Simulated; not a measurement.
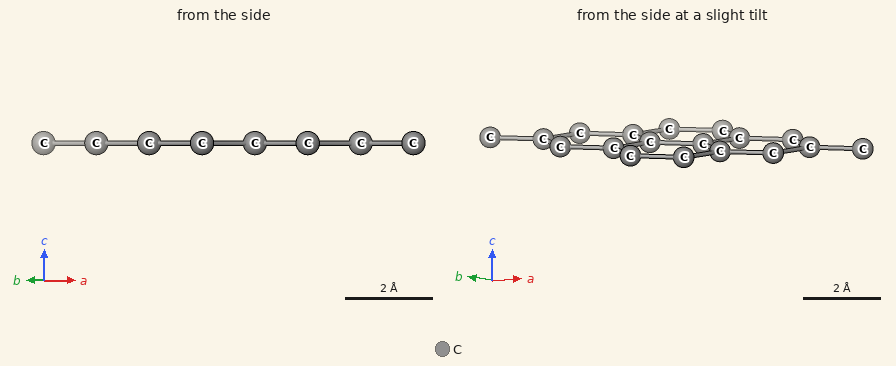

A ball-and-stick picture of a periodic sheet, seen from the side and from the side at a slight tilt. The surface normal points up in side views; the vacuum is left out. 3×3 cells are drawn in the plane, with atoms at the edges repeated.

The cell holds 2 C.

**Estimate the thickness.**

About 0.0 Å from the lowest to the highest atom.

**How are the atoms coordinated and connected?**

About every C there are three C in a trigonal planar arrangement at about 1.4 Å. The contacts within bonding distance build C layers parallel to the surface.

Provenance: a structure listed in the Materials Project. The cell was then strained or its atoms displaced on purpose. It was run through an electronic-structure code as a DFT input.

Time and hardware: the PBE single point behind this (2 atoms in its input) took 10 s of wall time on one thread (processor not recorded). The program was a development build.
